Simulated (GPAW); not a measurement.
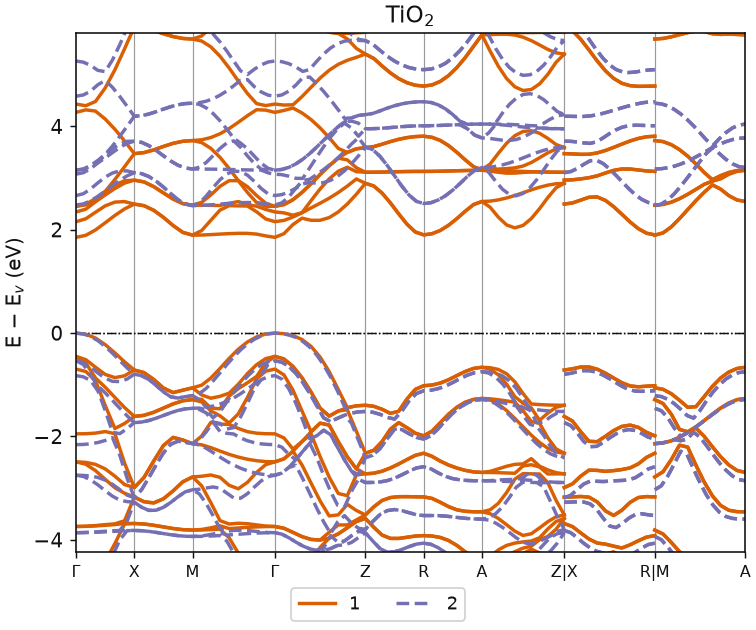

Band structures of rutile TiO₂, space group P4_2/mnm, 6 atoms in the cell (a = 4.600 Å, c = 2.959 Å (tetragonal axes)), by two methods on the same cell. Each is counted from its own valence-band top.

Which curve is which? The methods: PBEsol+U (4 eV), vdW-DF2.

1 is vdW-DF2; 2 is PBEsol+U (4 eV). vdW-DF2 gives a gap of 1.85 eV along the path and PBEsol+U (4 eV) gives a gap of 2.47 eV along the path.

Settings. vdW-DF2: GPAW PAW data sets (gpaw-data 1.2.1), no spin polarisation, no spin-orbit coupling, 4×4×6 k mesh, 800 eV cutoff, Fermi-Dirac smearing of 0.05 eV (GPAW 26.7.0). PBEsol+U (4 eV): Ti d U = 4 eV, PAW data sets generated in the run's folder for this functional, no spin polarisation, no spin-orbit coupling, 4×4×7 k mesh, 800 eV cutoff, Fermi-Dirac smearing of 0.05 eV (GPAW 26.7.0).

Bands are joined in order of energy. The cell is a database's computed one. vdW-DF2: the k mesh is coarse. vdW-DF2: the PAW data sets were made with another functional. LDA, GGA and most meta-GGA functionals understate gaps.

Wall-clock times with 6 atoms in the input: vdW-DF2 band structure, 2.2 min on one thread of Intel Xeon Platinum 8488C (Sapphire Rapids); PBEsol+U band structure, 2.8 min on one thread of Arm Neoverse V2. This isn't a like-for-like benchmark. The hosts were shared with other jobs.
